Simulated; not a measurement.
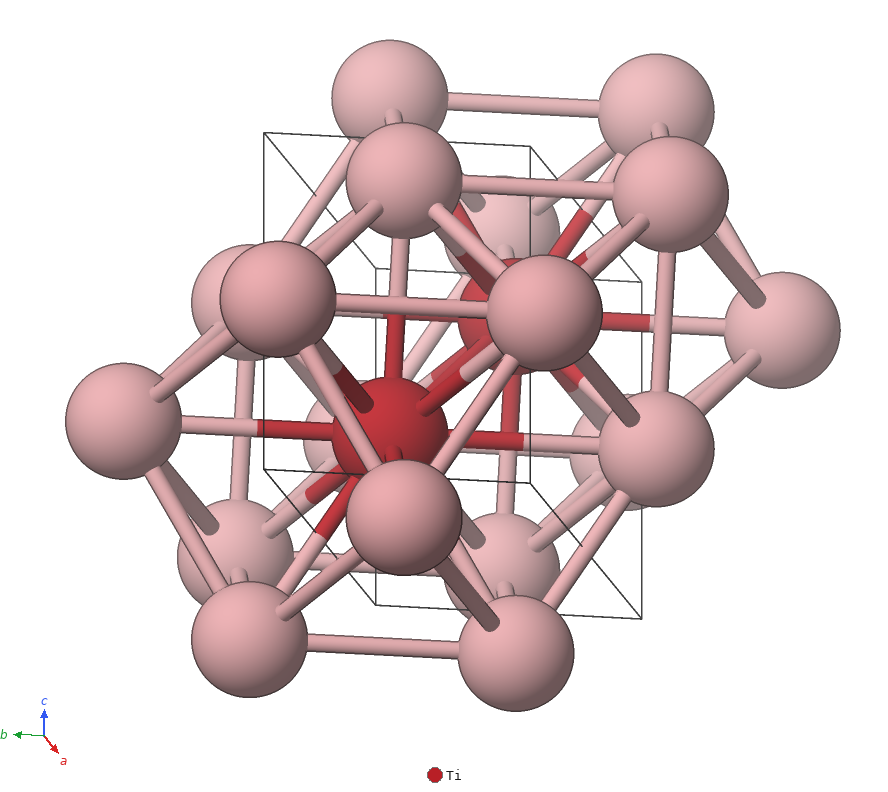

The crystal in a ball-and-stick representation, seen from a general direction. The conventional unit cell is drawn as a box. Atoms just outside the outline that bond to atoms inside are added, in fainter colours. Cell: a = 2.900 Å, b = 2.900 Å, c = 4.407 Å, α = 90.00°, β = 90.00°, γ = 120.00°.

- The element is titanium.
- The space group is P6_3/mmc (No. 194); the lattice is primitive hexagonal.
- Prototype: hexagonal close-packed (Mg type).
- The cell holds two atoms.
- Each Ti is bonded to twelve Ti in an anticuboctahedral arrangement at about 2.8 to 2.9 Å.
- The bonds build a three-dimensional framework.

Provenance: a structure as deposited in the Crystallography Open Database. The cell was then strained or its atoms displaced on purpose. The program was used for an electronic-structure calculation on it.

At this level of theory the run's own cell isn't at rest (compressed, at 5 GPa), so its distances can differ from those at equilibrium, the more so the softer the solid.

Cost: the PBEsol single point behind this (2 atoms in its input) took 2.5 s of wall time on 2 threads of AMD EPYC 9R45 (Zen 5), with a peak memory of 0.52 GiB. The host was shared, so the time is rough. The program was a development build.
